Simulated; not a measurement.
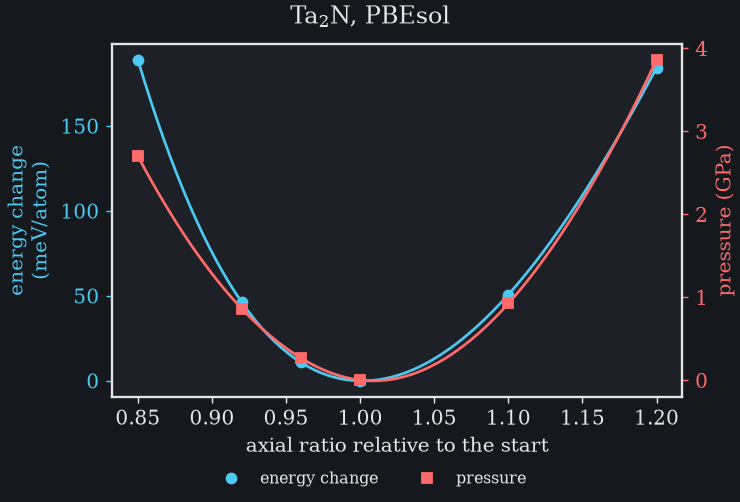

Plotted: energy change and pressure against relative axial ratio for Ta₂N, space group P-3m1 (No. 164).

The given structure:
```yaml
crystal:
  lattice:
    - [3.07862, 0.00000, 0.00000]
    - [-1.53931, 2.66616, 0.00000]
    - [0.00000, 0.00000, 4.82326]
  atoms:
    - { symbol: Ta, position: [0.66667, 0.33333, 0.74626] }
    - { symbol: Ta, position: [0.33333, 0.66667, 0.25374] }
    - { symbol: N, position: [0.00000, 0.00000, 0.00000] }
```

Computed with an electronic-structure code: deformation of a crystal at fixed volume, lengths along the axis scaled against those across it, fractional coordinates fixed, by plane-wave density functional theory with PAW datasets, free energies less that of the undisturbed cell, pressure positive in compression; scalar-relativistic. Level: PBEsol, no spin polarisation.

- wave cutoff: 420 eV
- k mesh: 18×18×12
- occupations: Gaussian
- smearing width: 0.15 eV
- k shift: (0, 0, 0) (mesh steps)
- start: relaxed
- path: axial
- axis direction: (0, 0, 1) (Cartesian unit vector)

### Where is the energy change lowest, and are there other minima?

The lowest computed point is at relative axial ratio 1.00 (0 meV/atom), and no other minimum shows.

### Read off the course of the pressure.

It goes from 2.702 GPa at relative axial ratio 0.85 to 3.863 GPa at 1.20, not monotonically, with a low of 0.003 GPa at 1.00.

Caveats: no spin polarisation, a magnetic state may lie lower; the atomic fractions, and in a volume scan the shape, are frozen while scaling, which makes layered, chain and framework solids too stiff.

Run times: 6 of the runs behind this (PBEsol single point; inputs of 3 atoms) needed 16 to 22 s of wall time each (median 18 s), on one thread of Intel Xeon Platinum 8259CL (Skylake/Cascade Lake). Launch command: `dft run input.yaml --threads 1 --pin off --max-ram 2560MiB --backend cpu --events-out ev --progress --plain --runs-dir out`. The hosts were shared with other jobs. The program was a development build.
